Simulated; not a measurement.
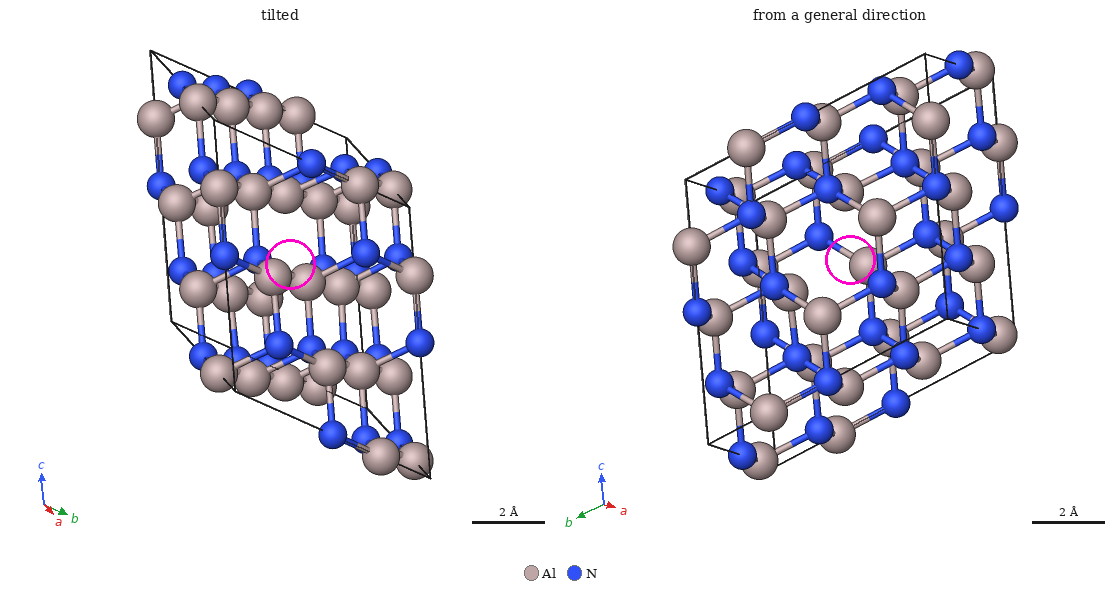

A ball-and-stick rendering, viewed slightly off an axis and from a general direction. The edges of the supercell are marked. The host is AlN, in a cell of 32 sites, and the cell is neutral. A ring marks the defect's site.

**Where does the cell differ from the host, and how?**

A nitrogen vacancy. Around the empty site lie four Al at about 2.0 Å.

Computational set-up: unnamed code, DFT PBE, scalar-relativistic, plane waves, PAW, a 420 eV plane-wave basis, k-points on a 1×1×1 grid, Gaussian smearing of 0.01 eV, collinear spins.

**Is there a net moment in the defective cell?**

Yes, a net moment of 1.0 μB per cell in this solution.

The atoms were relaxed in the host's cell with DFT PBE, scalar-relativistic, plane waves, PAW.

The PBE relaxation behind this (31 atoms in its input) took 3.1 s on 4 threads of Arm Neoverse V2, with a peak memory of 0.53 GiB. The machine was shared with other jobs. The program was a development build.
